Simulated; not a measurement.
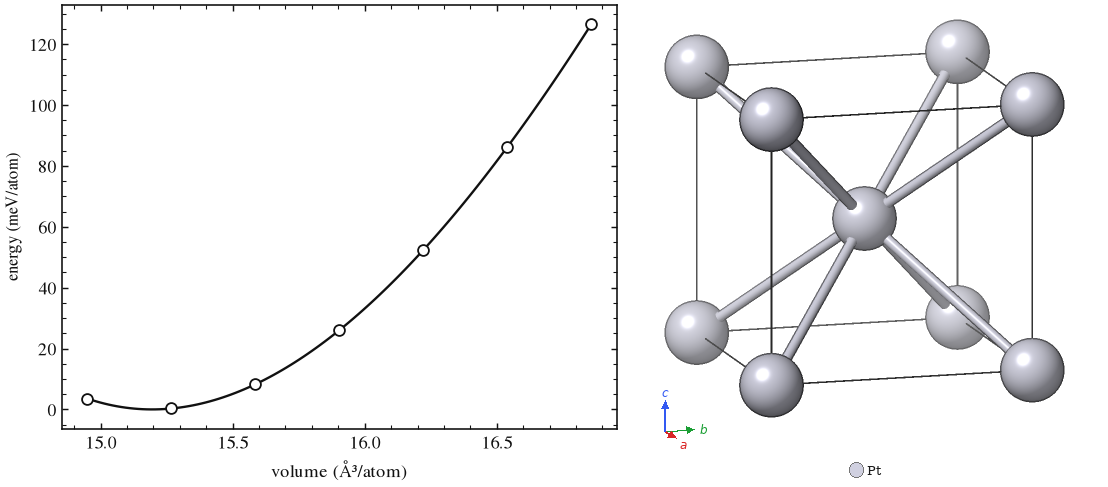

The picture above shows the energy against volume for Pt, space group Im-3m (No. 229). The conventional cell is drawn beside the plot.

Structure:
```xyz
1
Lattice="-1.5842 1.5842 1.5842 1.5842 -1.5842 1.5842 1.5842 1.5842 -1.5842" Properties=species:S:1:pos:R:3 pbc="T T T"
Pt    0.0000    0.0000    0.0000
```

Computed with an electronic-structure code: plane-wave DFT, no spin polarisation; energies at scaled volumes of the given cell, shape and fractions fixed, counted from the fit's minimum, third-order Birch-Murnaghan fit. Level: PBEsol.

k mesh 12×12×12; occupations Fermi–Dirac; smearing width 0.05 eV; potentials built-in PAW; wave cutoff 420 eV; density cutoff 1680 eV.

From this curve and the settings, what does the calculation give for the pressure at the same points?

The pressure falls from 4.71 GPa at volume 14.95 Å³/atom to −21.81 GPa at 16.86 Å³/atom, and changes sign near 15.20 Å³/atom.

| volume (Å³/atom) | pressure (GPa) |
| --- | --- |
| 14.95 | 4.71 |
| 15.27 | −1.31 |
| 15.59 | −6.59 |
| 15.90 | −11.21 |
| 16.22 | −15.24 |
| 16.54 | −18.75 |
| 16.86 | −21.81 |

Limits of the calculation: spin-orbit coupling left out, heavy elements.

A run of the PBEsol equation of state behind this took 9 s on one thread of Intel Xeon at 2.3 GHz. The host was shared, so the time is rough. The program was a development build.
